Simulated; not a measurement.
Input file:

```
crystal:
  lattice:
    - [3.6700253216, 0.0, 0.0]
    - [0.0, 3.859029331, 0.0]
    - [0.0, 0.0, 6.4332389275]
  atoms:
    - { symbol: Ta, position: [0.5, 0.0, 0.5] }
    - { symbol: Ta, position: [0.0, 0.0, 0.0] }
    - { symbol: O, position: [0.0, 0.0, 0.3207405702] }
    - { symbol: O, position: [0.0, 0.0, 0.6792594298] }
    - { symbol: O, position: [0.5, 0.5, 0.5] }
    - { symbol: O, position: [0.5, 0.0, 0.0] }
    - { symbol: O, position: [0.0, 0.5, 0.0] }
basis:
  ecutwfc: 420
kpoints:
  mp_grid: { grid: [10, 10, 6] }
  band_path:
    path:
      - [[0.0, 0.0, 0.0], [0.5, 0.0, 0.0], [0.5, 0.5, 0.0], [0.0, 0.5, 0.0], [0.0, 0.0, 0.0], [0.0, 0.0, 0.5], [0.5, 0.0, 0.5], [0.5, 0.5, 0.5], [0.0, 0.5, 0.5], [0.0, 0.0, 0.5]]
      - [[0.5, 0.0, 0.0], [0.5, 0.0, 0.5]]
      - [[0.0, 0.5, 0.0], [0.0, 0.5, 0.5]]
      - [[0.5, 0.5, 0.0], [0.5, 0.5, 0.5]]
    npoints: 14
hamiltonian:
  xc: pbesol
scf:
  occupations: { method: gaussian, width: 0.02 }
  n_extra_bands: 17
output:
  forces: true
  stress: true
  eigenvalues: true
  populations: true
  dos: { projected: true, de: 0.02, nscf_kmesh: { grid: [15, 15, 9] } }
  bader: true
  write_density: true
  write_potential: true
  elf: true
  volumetric_format: npy
```

Run with:

```sh
dft run input.yaml --threads 2 --pin off --max-ram 5120MiB --backend cpu --events-out ev --progress --plain --runs-dir out
```

Below, planes, directions and counts refer to the conventional cell (a = 3.67 Å, b = 3.86 Å, c = 6.43 Å, α = 90.00°, β = 90.00°, γ = 90.00°).

Space group Pmmm.

These are results of an electronic-structure code, DFT PBEsol, scalar-relativistic, plane waves, PAW, not measurements.

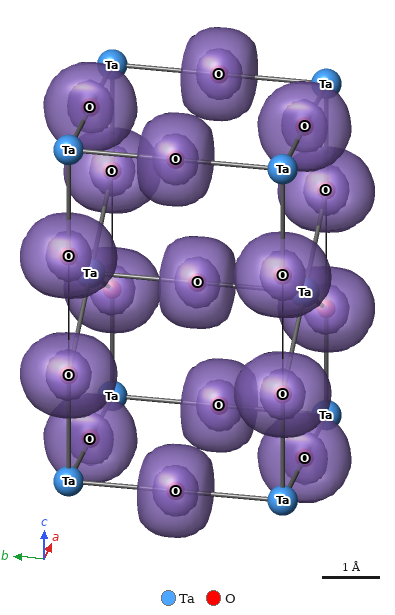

Ta$_{2}$O$_{5}$. Isosurface of the electron localisation function at 0.75 (purple), seen at an oblique angle. Only the valence region is drawn (cores and ρ < 0.01 e/Å³ removed). Sticks mark near contacts.

In a PAW calculation such maps are meaningful between the atoms, not at the nuclei.

Question: Where are the electrons localised?

Answer: The ELF exceeds this value in five regions wrapped around O (the valence shell of each), counted in one cell of 7 atoms. Any copies at cell faces, edges or corners count once.

Values along some short contacts:
Ta–O (1.84 Å): the ELF peaks at about 0.85 in the valence shell of O, 0.5 Å from its nucleus, and drops to about 0.25 between the two atoms; no localised pair shows between them. Ta–O (1.93 Å): the ELF peaks at about 0.85 in the valence shell of O, 0.6 Å from its nucleus, and drops to about 0.25 between the two atoms: no localised pair shows between them.

Question: How much charge does the calculation move between the atoms?

Answer: Electrons move from Ta towards O. Bader charges: Ta +2.93 and O −1.20 to −1.11 e.

A run of the PBEsol single point behind this (7 atoms in its input) took 96 s (wall time) on 2 threads of Intel Xeon Platinum 8259CL (Skylake/Cascade Lake), with a peak memory of 1 GiB. The host was shared, so the time is rough. The program was a development build.
